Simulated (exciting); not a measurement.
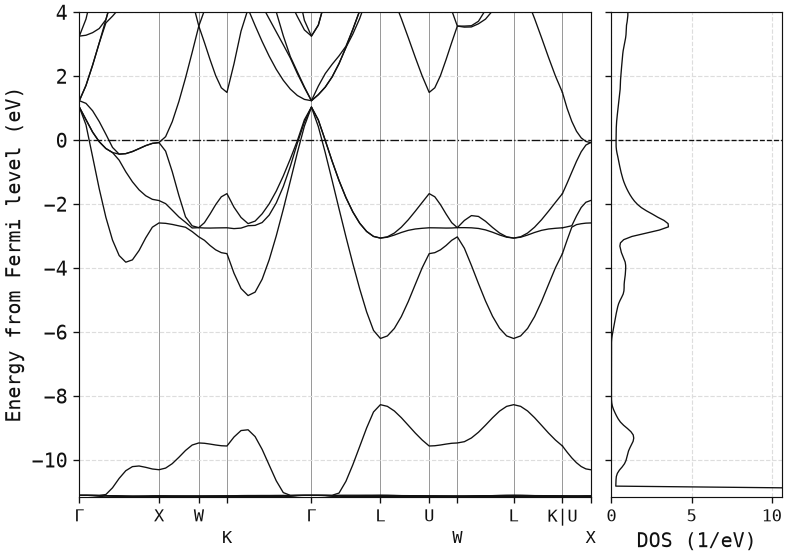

Band structure and density of states. Energies are counted from the Fermi level.

Q: Which of these calculations gave it?
A. rocksalt HfC, space group Fm-3m (No. 225), 2 atoms in the primitive cell (cubic a = 4.650 Å); LDA
B. AlB2-type MgB$_{2}$, space group P6/mmm, 3 atoms in the cell (a = 3.085 Å, c = 3.523 Å (hexagonal axes)); PBE
C. fluorite-type CdF$_{2}$, space group Fm-3m (No. 225), 3 atoms in the primitive cell (cubic a = 5.388 Å); LDA

A: A. A metal: 4 bands cross the Fermi level along this path. Bands cross the Fermi level on Γ–X, X–W, K–Γ, Γ–L and U–X, and not on W–K, L–U, U–W, W–L and L–K. A face-centred cubic lattice: the path Γ–X–W–K–Γ–L–U–W–L–K|U–X runs through the special points of its Brillouin zone.

exciting; LDA, all-electron LAPW+lo, shipped species files, valence relativity iora*, no spin polarisation, no spin-orbit coupling, 10×10×10 k mesh, Fermi-Dirac smearing of 0.05 eV.

Spin-orbit coupling is left out, which matters for Hf. Bands are joined in order of energy, so crossings between the computed points show as kinks or gaps.

Wall times: PBE band structure (3 atoms), 3.9 min; LDA band structure (2 runs, 2 to 3 atoms), 4.1 to 7.2 min each. They ran on one thread of various Arm Neoverse and Intel Xeon processors. Launch command: `OMP_NUM_THREADS=1 exciting_smp`. This isn't a like-for-like benchmark. The hosts were shared with other jobs.
